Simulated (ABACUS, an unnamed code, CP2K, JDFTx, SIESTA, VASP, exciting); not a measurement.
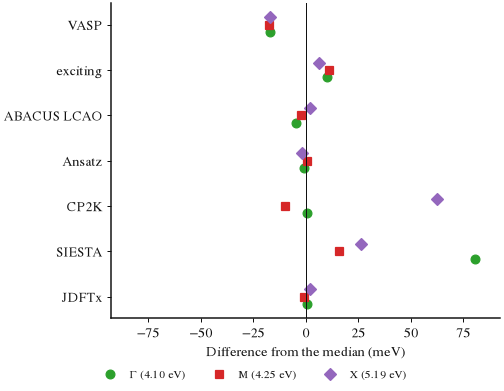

Lowest conduction level at each named k point, counted from the valence-band top at M, for CsCl-type CsI, space group Pm-3m (No. 221), 2 atoms in the cell, volume scaled by a factor 0.94; cubic a = 4.473 Å. Seven programs ran PBE (no spin polarisation, no spin-orbit coupling) on the same cell and 6×6×6 k mesh. The plot shows each result less the median of the plane-wave and all-electron runs, which the legend gives.

**How well do the programs agree?**

The plane-wave and all-electron programs (unnamed code, JDFTx, exciting and VASP) agree within 29 meV at these points; their potentials differ as well, also in the shells treated as valence. At a point that isn't plotted the departure is larger: +124 meV for CP2K at R.

```csv
program,kind,valence electrons,Γ (eV),M (eV),X (eV)
JDFTx,plane waves,16,4.096,4.248,5.187
SIESTA,local basis,16,4.176,4.265,5.212
CP2K,local basis,16,4.096,4.239,5.248
unnamed code,plane waves,26,4.094,4.249,5.183
ABACUS LCAO,local basis,16,4.090,4.247,5.188
exciting,all-electron,–,4.106,4.260,5.192
VASP,plane waves,16,4.078,4.231,5.168
```

Settings. PseudoDojo-SR-PBE-0.5-standard with smoothed tails, 952 eV cutoff, Fermi-Dirac smearing of 0.05 eV (JDFTx 1.7.0 (patched build)). PseudoDojo 0.4 standard (PBE files), Fermi-Dirac smearing of 0.05 eV (SIESTA 5.4.2). POTENTIAL_UZH Cs GTH-PBE-q9, I GTH-PBE-q7; TZVP-MOLOPT-PBE-GTH basis, Fermi-Dirac smearing of 0.05 eV (CP2K). Unnamed-code PAW earlier set, 520 eV cutoff, Fermi-Dirac smearing of 0.05 eV (unnamed code). PseudoDojo NC SR 0.4.1 PBE standard, TZDP LCAO (the cutoffs set its grid) basis, Fermi-Dirac smearing of 0.05 eV (ABACUS 3.10.1). all-electron LAPW+lo, shipped species files, valence relativity iora*, Fermi-Dirac smearing of 0.05 eV (exciting sodium). VASP PAW PBE potentials, release 64 (Cs_sv, I), 520 eV cutoff, Fermi-Dirac smearing of 0.05 eV (VASP 6.6.1).

Spin-orbit coupling is left out, which matters for Cs and I. LDA, GGA and most meta-GGA functionals understate gaps. SIESTA, CP2K and ABACUS LCAO: the basis of atomic orbitals isn't converged, which shifts gaps and empty levels. ABACUS LCAO: the atomic orbitals were generated for these runs and aren't a published set.

Cost of the runs:

|  | unnamed code | JDFTx | exciting | VASP | CP2K | SIESTA | ABACUS |
| --- | --- | --- | --- | --- | --- | --- | --- |
| wall time | 1.8 s | - | - | - | - | - | - |
| run on | 2 threads | 1 thread | 1 thread | 1 core | 1 thread | 1 thread | 4 cores (one MPI rank each) |
| processor | Arm Neoverse V2 | Arm Neoverse V2 | Arm Neoverse N1 | Intel Xeon Platinum 8488C (Sapphire Rapids) | Arm Neoverse V2 | Intel Xeon at 2.5 GHz (Skylake/Cascade Lake) | AMD EPYC 7B13 (Zen 3) |
| launch command | `dft run input.yaml --threads 2 --pin off --max-ram 5120MiB --backend cpu --events-out ev --progress --plain --runs-dir out` | `jdftx -c 1 -i CsI.in -o CsI.out` | `OMP_NUM_THREADS=1 exciting_smp` | `mpirun -np 1 vasp_std > vasp.out` | `OMP_NUM_THREADS=1 cp2k.psmp -i csi_eos.inp -o csi_eos.out` | `siesta CsI.fdf > CsI.out 2>&1` | `OMP_NUM_THREADS=1 mpirun -np 4 abacus > log` |

Each run was timed once on a shared host, so it is rough. A time includes anything else that the run computed. The unnamed code was a development build.
